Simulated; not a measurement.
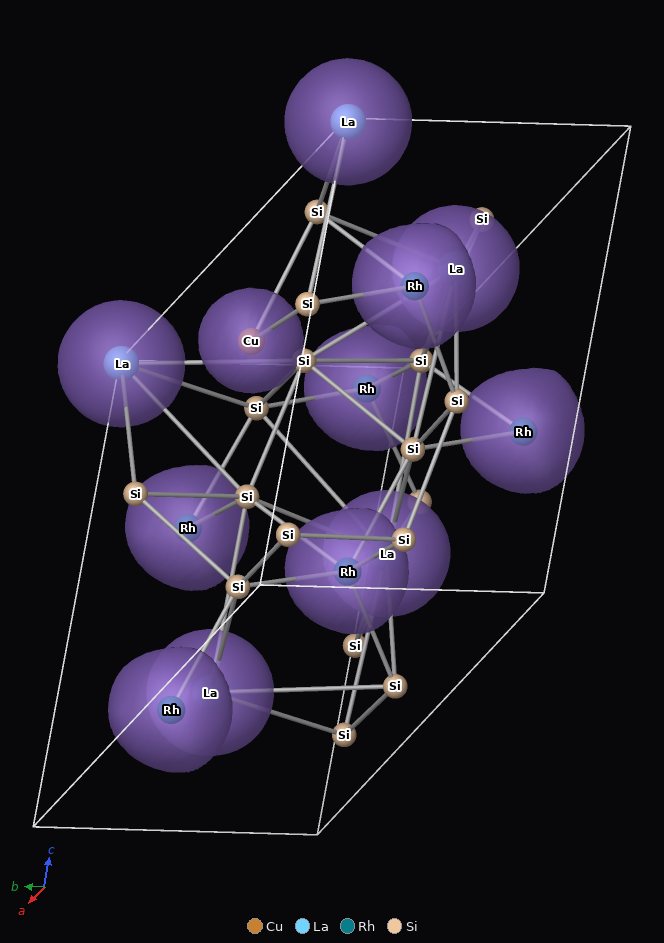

La4CuSi15Rh5 (cell with a defect). Isosurface of the valence pseudo-density at 0.6 e/Å³ (purple), seen at an oblique angle. Sticks mark near contacts.

Computed without spin polarisation.

Level of theory: DFT r2SCAN, scalar-relativistic, plane waves, PAW.

In a PAW calculation such maps are meaningful between the atoms, not at the nuclei.

Q: Which contacts does the surface bridge?

A: At this value the density breaks into separate islands; it holds about 55 % of the electrons treated as valence (semicore included). It bridges none of the near contacts. It is pinched off along the sampled Si–Rh (2.37 Å), Cu–Si (2.49 Å), Si–Si (2.51 Å) and La–Si (3.12 Å) contacts. On the grid the lowest density along these lines, outside the cores, is 0.51 e/Å³ (Si–Rh, 2.37 Å), 0.32 e/Å³ (Cu–Si, 2.49 Å), 0.42 e/Å³ (Si–Si, 2.51 Å) and 0.18 e/Å³ (La–Si, 3.12 Å).

The r2SCAN relaxation behind this (25 atoms in its input) took 6.6 min of wall time on 8 threads of Arm Neoverse V2, with a peak memory of 3.9 GiB. The host was shared with other jobs. The program was a development build.
